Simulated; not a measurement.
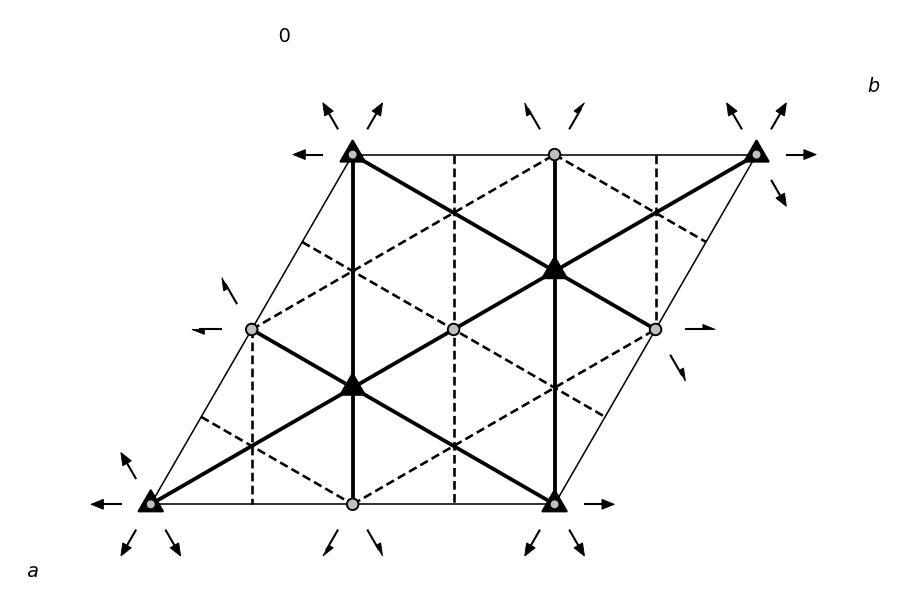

Symmetry elements of a space group, projected down c, computed from the operations of a computed or model structure of composition PtSe2.

Symbols follow the International Tables: origin at the upper left, the third axis towards the viewer; heavy, dashed, dotted, dash-dotted and dash-dot-dot lines are mirror, in-plane glide, out-of-plane glide, diagonal (n; with arrows d) and double (e) glide planes seen edge on; arrows at the rim are 2 (full head) and 2₁ (half head) axes in the plane; the corner sign is a plane parallel to the page; fractions are heights. Handed screw axes carry their printed symbol instead of tails.

### Which space group is it?

P-3m1 (No. 164); primitive trigonal (hexagonal lattice), point group -3m, 12 general positions a cell.

### List the elements shown.

−3 axes along c at (0, 0); 3 axes along c at (1/3, 2/3), (2/3, 1/3); inversion centres at (0, 0), (0, 1/2), (1/2, 0), (1/2, 1/2); mirror planes holding c and [1 2 0] or [2 1 0] or [−1 1 0]; in-plane glide planes holding c and [1 2 0] or [2 1 0] or [−1 1 0]; 2 axes along [1 1 0] at height 0; 2 axes along a at height 0; 2 axes along b at height 0; 2₁ axes along [1 1 0] at height 0; 2₁ axes along a at height 0; 2₁ axes along b at height 0. Heights repeat every half period; positions are (a, b) fractions, modulo 1.

### Write the general positions (in any order).

x, y, z; −x, −y, −z; −y, x−y, z; y, −x+y, −z; −x+y, −x, z; x−y, x, −z; y, x, −z; −y, −x, z; x−y, −y, −z; −x+y, y, z; −x, −x+y, −z; x, x−y, z

The r2SCAN cell relaxation behind this (3 atoms in its input) took 27 s of wall time on one thread (processor not recorded). The program was a development build.
